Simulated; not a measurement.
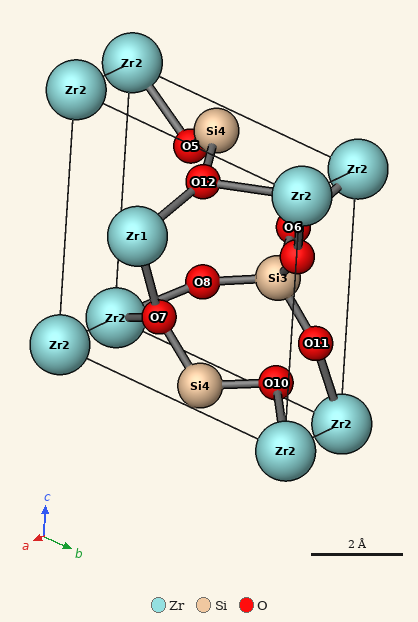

Figure 1. The structure (ball-and-stick view of the cell of the calculation, seen slightly off an axis; atoms are numbered from 1 in the order of the input).

**Mending a single-point calculation on ZrSiO4**

System: ZrSiO4 (P1, 12 atoms in the cell).
Method of run 1: DFT, PBE, plane waves, PAW, Ueff = -5 eV on Zr d, no spin polarisation.

The structure derives from an entry of the Crystallography Open Database. Some settings of this run were made unusual or wrong on purpose. Text and figures count atoms from 1; the logs count them from 0 in places.

Input file, run 1:
```yaml
crystal:
  lattice:
    - [-3.38062423, 3.394865895, 3.08521648]
    - [3.38481163, -3.406710255, 3.10292324]
    - [3.38690088, 3.412986905, -3.09829834]
  atoms:
    - { symbol: Zr, position: [0.7518036489, 0.2524211758, 0.5052913577] }
    - { symbol: Zr, position: [0.0166538205, 0.0106344471, 0.0071545331] }
    - { symbol: Si, position: [0.2413352129, 0.7483943926, 0.4949719994] }
    - { symbol: Si, position: [0.5103048063, 0.5064891562, 0.0002376268] }
    - { symbol: O, position: [0.1312650616, 0.3115976331, 0.8183476162] }
    - { symbol: O, position: [0.0837235766, 0.7640970138, 0.6847899652] }
    - { symbol: O, position: [0.4922989118, 0.3069065552, 0.1842390344] }
    - { symbol: O, position: [0.076941907, 0.3878958497, 0.3116199031] }
    - { symbol: O, position: [0.6032634622, 0.9106091107, 0.6842117905] }
    - { symbol: O, position: [0.6809787113, 0.871924269, 0.1818279552] }
    - { symbol: O, position: [0.2357458192, 0.9271938743, 0.3118212048] }
    - { symbol: O, position: [0.6756802049, 0.5018346925, 0.8154870138] }
basis:
  ecutwfc: 420
kpoints:
  mp_grid: { grid: [6, 6, 6] }
hamiltonian:
  xc: pbe
  hubbard: { sites: [{ species: Zr, l: d, u_eff: -5.0 }] }
scf:
  occupations: { method: gaussian, width: 0.02 }
  max_iter: 100
output:
  forces: true
  eigenvalues: true
  stress: true
```

Launched with:
```bash
dft run input.yaml --threads 2 --pin off --max-ram 3584MiB --backend cpu --events-out ev --progress --plain --runs-dir out
```

Hardware: 2 threads of Arm Neoverse V1, 24 GiB of memory available, shared host.

Output, shortened to warnings, some set-up lines, iterations and results (run 1):
```
Basis set: ecut = 420 eV, 2835 PW (Γ), exchange–correlation on 80×80×80 points (8 copies of the dense FFT grid, shifted against one another)
Symmetry: 1 space group operations
k-points: 112 of 216 (time reversal used)
Initial density: superposition of atomic densities (chi_scale 0.1, normalization cell, long waves of neutral atoms under a Hubbard term (reshape's long-wave potential 0.03 eV rms, cloud 2.41 Å wide))
[...]
SCF iter   1: F=—  HF=-14207.336654 eV  |F-HF|=—  |Δ(HF+E_count)|=         —  Δρ=6.97e-2  dr2=1.21e1  ethr=3.10e-3  ⟨swp⟩=6.0  Hψ=23252  notcnv=0  defer=14
SCF iter   2: F=—  HF=-14204.433126 eV  |F-HF|=—  |Δ(HF+E_count)|=    2.90e0  Δρ=3.50e-2  dr2=2.13e0  ethr=3.10e-3  ⟨swp⟩=3.2  Hψ=14558  notcnv=0  defer=543
SCF iter   3: F=—  HF=-14204.087909 eV  |F-HF|=—  |Δ(HF+E_count)|=   3.45e-1  Δρ=1.32e-2  dr2=1.87e-1  ethr=2.66e-3  ⟨swp⟩=2.3  Hψ=8809  notcnv=0  defer=543
SCF iter   4: F=—  HF=-14204.116527 eV  |F-HF|=—  |Δ(HF+E_count)|=   2.86e-2  Δρ=9.41e-3  dr2=1.15e-1  ethr=2.34e-4  ⟨swp⟩=2.5  Hψ=9704  notcnv=0  defer=543
SCF iter   5: F=—  HF=-14204.096377 eV  |F-HF|=—  |Δ(HF+E_count)|=   2.02e-2  Δρ=1.49e-3  dr2=3.33e-3  ethr=1.44e-4  ⟨swp⟩=2.7  Hψ=9743  notcnv=0  defer=519
SCF iter   6: F=—  HF=-14204.100020 eV  |F-HF|=—  |Δ(HF+E_count)|=   3.64e-3  Δρ=6.74e-4  dr2=4.86e-4  ethr=4.16e-6  ⟨swp⟩=2.0  Hψ=9673  notcnv=0  defer=519
SCF iter   7: F=—  HF=-14204.100066 eV  |F-HF|=—  |Δ(HF+E_count)|=   4.56e-5  Δρ=2.89e-4  dr2=1.13e-4  ethr=6.07e-7  ⟨swp⟩=2.0  Hψ=8886  notcnv=0  defer=519
SCF iter   8: F=—  HF=-14204.100064 eV  |F-HF|=—  |Δ(HF+E_count)|=   2.05e-6  Δρ=5.14e-5  dr2=2.68e-6  ethr=1.42e-7  ⟨swp⟩=2.0  Hψ=8105  notcnv=0  defer=519
SCF iter   9: F=—  HF=-14204.100069 eV  |F-HF|=—  |Δ(HF+E_count)|=   4.94e-6  Δρ=1.98e-5  dr2=6.07e-7  ethr=3.35e-9  ⟨swp⟩=2.0  Hψ=9849  notcnv=0  defer=519
SCF iter  10: F=—  HF=-14204.100069 eV  |F-HF|=—  |Δ(HF+E_count)|=   1.22e-7  Δρ=9.20e-6  dr2=1.07e-7  ethr=7.59e-10  ⟨swp⟩=2.0  Hψ=8126  notcnv=0  defer=519
SCF iter  11: F=-14204.100069 eV  HF=-14204.100069 eV  |F-HF|=2.04e-9  |Δ(HF+E_count)|=   2.96e-8  Δρ=3.65e-6  dr2=1.99e-8  ethr=1.25e-10  ⟨swp⟩=12.0  Hψ=25718  notcnv=0
SCF 1 converged in 11 iterations: F = -14204.100069 eV  dr2 = 1.99e-8
SCF converged after 11 iterations
Free energy (F): -14204.100069 eV
Harris-Foulkes:  -14204.100069 eV  (|F-HF|=2.04e-9)
Internal energy: -14204.100069 eV  (E = F + TS)
E sigma→0 (E₀):  -14204.100069 eV
Fermi energy:    8.608796 eV
--- Per-component energies (eV) ---
  E_band       = -352.905351
  E_kinetic    = 2153.096496
  E_local      = -4477.616544  (includes V_loc(G=0)·N_el)
  E_nonlocal   = 582.410543
  E_hartree    = 1537.536785
  E_xc         = -1025.572002
  E_vxc        = -1230.767264  (∫ρ·V_xc dr)
  E_hubbard    = -8.801198  (on-site DFT+U / exact-exchange correction)
  E_vhub       = -6.165543  (the Hubbard potential's part of the band-sum identity)
  E_paw        = -8196.510294  (= ΣΔE_a)
  E_vpaw       = -448.955608  (= ΣTr[D̂ρ^β])
  E_aug_tail   = 0.019831  (compensation charges beyond the density's cutoff)
  E_ewald      = -4768.663687
  E_smearing   = -0.000000  (= −TS)
  E_closure    = 0.000000  (closes the sum)
  Σ components = -14204.100069   (vs F -14204.100069, Δ=0.00e0)
--- Forces (eV/Å), atoms counted from 1 ---
  atom   1  Zr    -0.49216229     0.17380844    -0.26788063
  atom   2  Zr     0.19931871    -0.90461698    -0.51845907
  atom   3  Si    -1.27181856     1.01708437     1.39755842
  atom   4  Si     1.47756862    -0.28351431    -2.17182201
  atom   5  O      0.04622335     0.54753436     1.08561148
  atom   6  O      0.87189031    -0.22149485    -1.64215023
  atom   7  O      0.02265293    -0.71165716     1.80773512
  atom   8  O      0.59273425    -0.27650112    -0.38527160
  atom   9  O      0.13279480    -0.85872538     0.89180165
  atom  10  O     -0.27064775     0.37518170    -0.72560907
  atom  11  O     -0.03594212     0.73011235     0.01820881
  atom  12  O     -1.27260889     0.41278750     0.51034218
  max |Σ_I F_I| component: 6.50e-5 eV/Å
--- Stress (GPa, compression-positive) ---
       -8.328219       0.108196      -2.717175
        0.108196     -15.670830       0.486020
       -2.717174       0.486020     -15.512591
  P = ⅓ Tr σ = -13.1705 GPa (-131.705 kbar)
Occupation matrices written to [file]
```

Question: What should be changed in this input?

Answer: A setting was made wrong on purpose: an enormous or negative U (`hamiltonian.hubbard`). Such a U lies far outside the physical range. The run converged all the same; its numbers are those of the faulty input and shouldn't be used.

A run of the same system that converges differs from this input as follows (lines with − go, lines with + come):
```diff
-  hubbard: { sites: [{ species: Zr, l: d, u_eff: -5.0 }] }
-  max_iter: 100
+  populations: true
+  write_density: true
+  write_potential: true
+  elf: true
+  volumetric_format: npy
```

Output, shortened to warnings, some set-up lines, iterations and results (run 2):
```
Basis set: ecut = 420 eV, 2835 PW (Γ), exchange–correlation on 80×80×80 points (8 copies of the dense FFT grid, shifted against one another)
Symmetry: 1 space group operations
k-points: 112 of 216 (time reversal used)
Initial density: superposition of atomic densities (neutral atoms: chi_scale 0, normalization atom), corrected by the library's trained network
[...]
SCF iter   1: F=—  HF=-14195.628587 eV  |F-HF|=—  |Δ(HF+E_count)|=         —  Δρ=2.50e-3  dr2=4.05e-3  ethr=1.77e-3  ⟨swp⟩=6.2  Hψ=23883  notcnv=0  defer=3
SCF iter   2: F=—  HF=-14195.629735 eV  |F-HF|=—  |Δ(HF+E_count)|=   1.15e-3  Δρ=1.34e-3  dr2=6.64e-4  ethr=5.06e-6  ⟨swp⟩=2.0  Hψ=11998  notcnv=0  defer=544
SCF iter   3: F=—  HF=-14195.630522 eV  |F-HF|=—  |Δ(HF+E_count)|=   7.87e-4  Δρ=4.79e-4  dr2=1.21e-4  ethr=8.30e-7  ⟨swp⟩=2.1  Hψ=9048  notcnv=0  defer=544
SCF iter   4: F=—  HF=-14195.630717 eV  |F-HF|=—  |Δ(HF+E_count)|=   1.96e-4  Δρ=1.18e-4  dr2=2.10e-5  ethr=1.51e-7  ⟨swp⟩=2.0  Hψ=9535  notcnv=0  defer=544
SCF iter   5: F=—  HF=-14195.630716 eV  |F-HF|=—  |Δ(HF+E_count)|=   1.12e-6  Δρ=4.60e-5  dr2=4.21e-6  ethr=2.63e-8  ⟨swp⟩=2.0  Hψ=8080  notcnv=0  defer=544
SCF iter   6: F=—  HF=-14195.630717 eV  |F-HF|=—  |Δ(HF+E_count)|=   8.79e-7  Δρ=1.32e-5  dr2=1.82e-7  ethr=5.26e-9  ⟨swp⟩=2.0  Hψ=7968  notcnv=0  defer=544
SCF iter   7: F=—  HF=-14195.630717 eV  |F-HF|=—  |Δ(HF+E_count)|=   9.11e-8  Δρ=9.60e-6  dr2=1.09e-7  ethr=1.25e-10  ⟨swp⟩=13.9  Hψ=39130  notcnv=0
SCF iter   8: F=-14195.630717 eV  HF=-14195.630717 eV  |F-HF|=1.02e-10  |Δ(HF+E_count)|=   4.73e-9  Δρ=1.83e-6  dr2=5.33e-9  ethr=1.25e-10  ⟨swp⟩=8.0  Hψ=32659  notcnv=0
SCF 1 converged in 8 iterations: F = -14195.630717 eV  dr2 = 5.33e-9
SCF converged after 8 iterations
Free energy (F): -14195.630717 eV
Harris-Foulkes:  -14195.630717 eV  (|F-HF|=1.02e-10)
Internal energy: -14195.630717 eV  (E = F + TS)
E sigma→0 (E₀):  -14195.630717 eV
Fermi energy:    9.132434 eV
--- Per-component energies (eV) ---
  E_band       = -348.389052
  E_kinetic    = 2155.344472
  E_local      = -4475.839409  (includes V_loc(G=0)·N_el)
  E_nonlocal   = 580.207739
  E_hartree    = 1536.460104
  E_xc         = -1026.719508
  E_vxc        = -1232.148604  (∫ρ·V_xc dr)
  E_paw        = -8196.440362  (= ΣΔE_a)
  E_vpaw       = -448.891547  (= ΣTr[D̂ρ^β])
  E_aug_tail   = 0.019933  (compensation charges beyond the density's cutoff)
  E_ewald      = -4768.663687
  E_smearing   = -0.000000  (= −TS)
  E_closure    = 0.000000  (closes the sum)
  Σ components = -14195.630717   (vs F -14195.630717, Δ=0.00e0)
--- Forces (eV/Å), atoms counted from 1 ---
  atom   1  Zr    -0.49285728     0.18363737    -0.25726397
  atom   2  Zr     0.18362371    -0.96623686    -0.50710857
  atom   3  Si    -1.29232866     1.04287209     1.40687389
  atom   4  Si     1.49525637    -0.30342371    -2.18317790
  atom   5  O      0.04323397     0.69190117     1.19963547
  atom   6  O      0.70328390    -0.23259671    -1.57595821
  atom   7  O      0.01674457    -0.83016074     1.94219915
  atom   8  O      0.81157169    -0.28873847    -0.30861210
  atom   9  O      0.13656880    -1.04441553     0.80533329
  atom  10  O     -0.45774315     0.37994334    -0.83113496
  atom  11  O     -0.03290551     0.94506173    -0.10150091
  atom  12  O     -1.11444895     0.42215353     0.41072244
  max |Σ_I F_I| component: 7.62e-6 eV/Å
--- Stress (GPa, compression-positive) ---
       -6.422832       0.125517      -2.690816
        0.125518     -13.708239       0.513102
       -2.690816       0.513102     -13.604648
  P = ⅓ Tr σ = -11.2452 GPa (-112.452 kbar)
--- Löwdin populations: 12 sites ---
  site symbol       q [e]
     0     Zr     10.3837
     1     Zr     10.4095
     2     Si      2.3687
     3     Si      2.3758
     4      O      6.7162
     5      O      6.7476
     6      O      6.6999
     7      O      6.7288
     8      O      6.7533
     9      O      6.7218
    10      O      6.7250
    11      O      6.7351
  spilling = 0.007934 (of n_electrons = 80.000000)
```

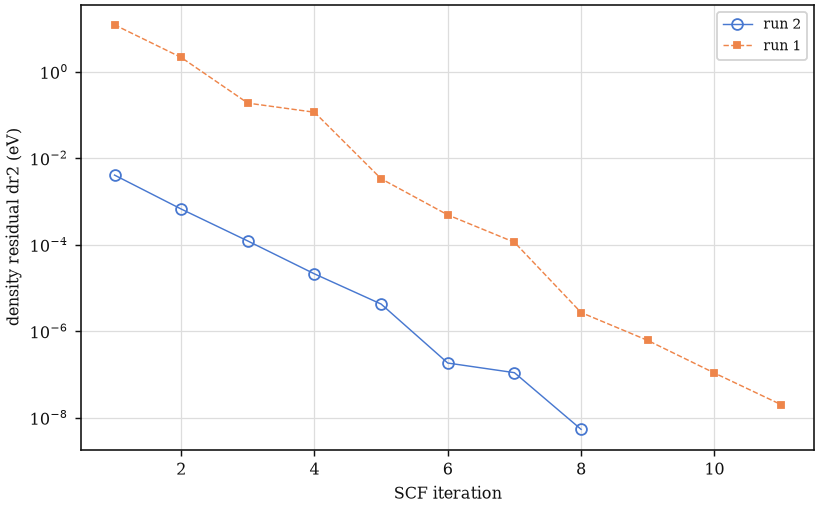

Figure 2. Convergence of the two runs: density residual dr2 against the SCF iteration. Run 2 takes 8 iterations in all, and run 1 takes 11.

The two runs side by side:

| quantity | run 1 | run 2 |
| --- | --- | --- |
| outcome | converged | converged |
| free energy per atom (eV) | −1183.6750 | −1182.9692 |
| gap on the mesh (eV) | 3.54 | 4.07 |
| pressure (GPa) | −13.17 | −11.25 |
| largest force (eV/Å) | 2.642 | 2.663 |
| SCF iterations | 11 | 8 |
| irreducible k-points | 112 | 112 |
| plane waves at Γ | 2835 | 2835 |
| wall time (shared host) | 65 s | 71 s |

The total energies belong to different models, so their difference says nothing on which is more stable or more accurate. The gap on the mesh goes from 3.54 to 4.07 eV. The pressure goes from −13.17 to −11.25 GPa. The largest force goes from 2.642 to 2.663 eV/Å. The SCF takes 8 iterations against 11. The two runs start from different initial densities, which also moves the count.
